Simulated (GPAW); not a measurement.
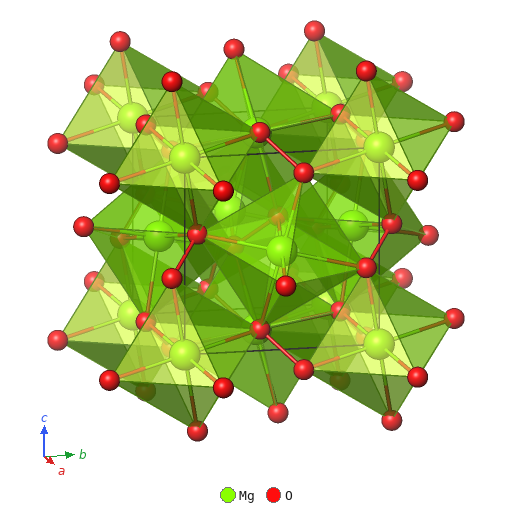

System: MgO₂, space group Pa-3 (No. 205). The picture shows the conventional cell.

Input file:
```
from ase import Atoms
from ase.calculators.mixing import SumCalculator
from ase.eos import EquationOfState
from ase.io import Trajectory
from ase.units import GPa
from dftd3.ase import DFTD3
from gpaw import GPAW, PW, setup_paths

setup_paths.insert(0, '.')

atoms = Atoms(['Mg', 'Mg', 'Mg', 'Mg', 'O', 'O', 'O', 'O', 'O', 'O', 'O', 'O'],
              cell=[[4.82861247, 0.0, 0.0],
                    [0.0, 4.82861247, 0.0],
                    [0.0, 0.0, 4.82861247]],
              scaled_positions=[[0.0, 0.0, 0.0],
                                [0.5, 0.0, 0.5],
                                [0.5, 0.5, 0.0],
                                [0.0, 0.5, 0.5],
                                [0.58942444, 0.91057556, 0.08942444],
                                [0.91057556, 0.08942444, 0.58942444],
                                [0.08942444, 0.58942444, 0.91057556],
                                [0.41057556, 0.41057556, 0.41057556],
                                [0.58942444, 0.58942444, 0.58942444],
                                [0.91057556, 0.41057556, 0.08942444],
                                [0.08942444, 0.91057556, 0.41057556],
                                [0.41057556, 0.08942444, 0.91057556]],
              pbc=True)

traj = Trajectory('eos.traj', 'w')
volumes, energies = [], []
for x in [0.94, 0.96, 0.98, 1.0, 1.02, 1.04, 1.06]:
    a = atoms.copy()
    a.set_cell(atoms.cell * x**(1 / 3), scale_atoms=True)
    calc = GPAW(mode=PW(800),
                xc='PBEsol',
                kpts={'size': (4, 4, 4), 'gamma': True},
                occupations={'name': 'fermi-dirac', 'width': 0.05},
                nbands=71,
                convergence={'density': 1e-05, 'energy': 1e-05},
                maxiter=150,
                txt=f'eos-{x:.2f}.txt')
    a.calc = SumCalculator([calc, DFTD3(method='pbesol', damping='d3zero')])
    energies.append(a.get_potential_energy())
    volumes.append(a.get_volume())
    p = -a.get_stress()[:3].mean() / GPa
    calc.write(f'eos-{x:.2f}.gpw')
    traj.write(a)
    print(f'{x:.2f} {volumes[-1]:10.4f} A^3 {energies[-1]:14.6f} eV {p:9.3f} GPa', flush=True)

v0, e0, B = EquationOfState(volumes, energies, eos='birchmurnaghan').fit()
print(f'V0 = {v0:.4f} A^3, E0 = {e0:.6f} eV, B0 = {B / GPa:.2f} GPa')
```

Launched with:
```bash
gpaw-setup -f PBEsol Mg O
OMP_NUM_THREADS=1 python run.py
```

Computed with GPAW 26.7.0: PAW DFT in plane waves, on a grid or in atomic orbitals, no spin polarisation; energies at scaled volumes of the given cell, shape and fractions fixed, counted from the fit's minimum, third-order Birch-Murnaghan fit. Level: PBEsol with D3.

```json
{"setting": "k mesh", "value": "4×4×4"}
{"setting": "occupations", "value": "Fermi–Dirac"}
{"setting": "smearing width", "value": "0.05 eV"}
{"setting": "potentials", "value": "PAW data sets made by gpaw setup for the functional"}
{"setting": "wave cutoff", "value": "800 eV"}
{"setting": "program settings", "value": "basis pw"}
```

Predict the energy and pressure against volume. The volume takes the values 8.8189, 9.0065, 9.1942, 9.3818, 9.5694, 9.7571, 9.9447 Å³/atom.

A third-order Birch–Murnaghan fit gives V0 = 9.36 Å³/atom, B0 = 152 GPa and B′ = 4.0. The energy is 16.36 meV/atom at volume 8.8189 Å³/atom and 15.61 meV/atom at 9.9447 Å³/atom; the lowest computed point is at volume 9.3818 Å³/atom (0.05 meV/atom), and no other minimum shows. The pressure falls from 10.00 GPa at volume 8.8189 Å³/atom to −8.28 GPa at 9.9447 Å³/atom, and changes sign near 9.35 Å³/atom.

```json
{"volume (Å³/atom)": "8.8189", "energy (meV/atom)": "16.36", "pressure (GPa)": "10.00"}
{"volume (Å³/atom)": "9.0065", "energy (meV/atom)": "6.74", "pressure (GPa)": "6.11"}
{"volume (Å³/atom)": "9.1942", "energy (meV/atom)": "1.43", "pressure (GPa)": "2.61"}
{"volume (Å³/atom)": "9.3818", "energy (meV/atom)": "0.05", "pressure (GPa)": "-0.55"}
{"volume (Å³/atom)": "9.5694", "energy (meV/atom)": "2.12", "pressure (GPa)": "-3.39"}
{"volume (Å³/atom)": "9.7571", "energy (meV/atom)": "7.41", "pressure (GPa)": "-5.96"}
{"volume (Å³/atom)": "9.9447", "energy (meV/atom)": "15.61", "pressure (GPa)": "-8.28"}
```

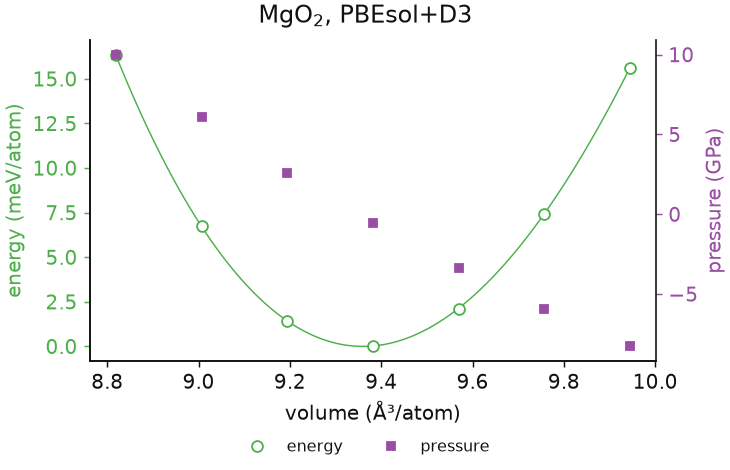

Note: coarse k mesh; the atomic fractions, and in a volume scan the shape, are frozen while scaling, which makes layered, chain and framework solids too stiff.

Timing: the PBEsol+D3 equation of state behind this (12 atoms in its input) took 8.1 min of wall time on one thread of Intel Xeon Platinum 8488C (Sapphire Rapids). The host was shared with other jobs.
